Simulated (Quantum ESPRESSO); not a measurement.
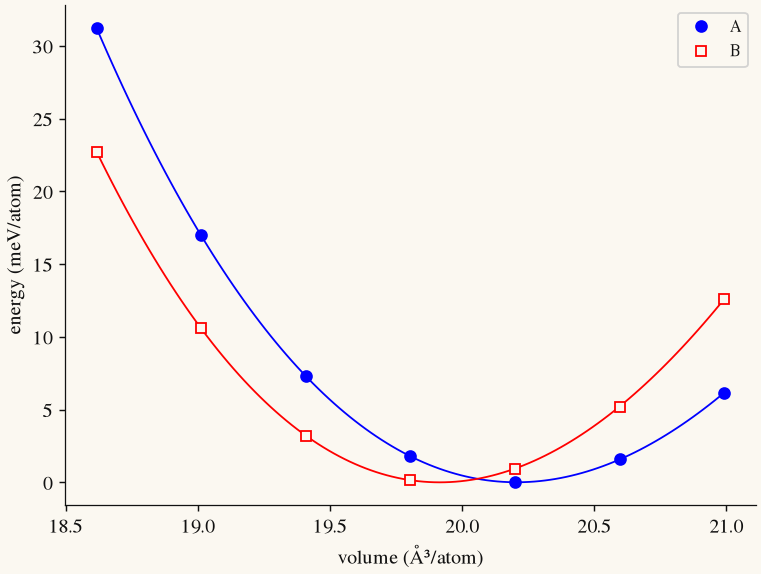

The figure shows the energy against volume, with one curve for each functional, for ZnS (space group P6_3mc). The labels are replaced by letters. In alphabetical order the cases are: PBE; r2SCAN.

Calculation (Quantum ESPRESSO 7.5): plane-wave DFT, no spin polarisation; energies at scaled volumes of the given cell, shape and fractions fixed, counted from the fit's minimum, third-order Birch-Murnaghan fit. All runs: no spin polarisation.

```
       setting        value
   occupations  Fermi–Dirac
smearing width      0.05 eV
```

Which letter stands for which functional?

A: PBE; B: r2SCAN.

Note: coarse k mesh (r2SCAN); potentials made for another functional (r2SCAN); the atomic fractions, and in a volume scan the shape, are frozen while scaling, which makes layered, chain and framework solids too stiff.

Cost: 16 timed runs behind this (inputs of 8 atoms) took 84 s to 24 min of wall time each (median 3.2 min), on 2 MPI ranks of Arm Neoverse V1 or Arm Neoverse V2. The hosts were shared with other jobs, which can slow a run.
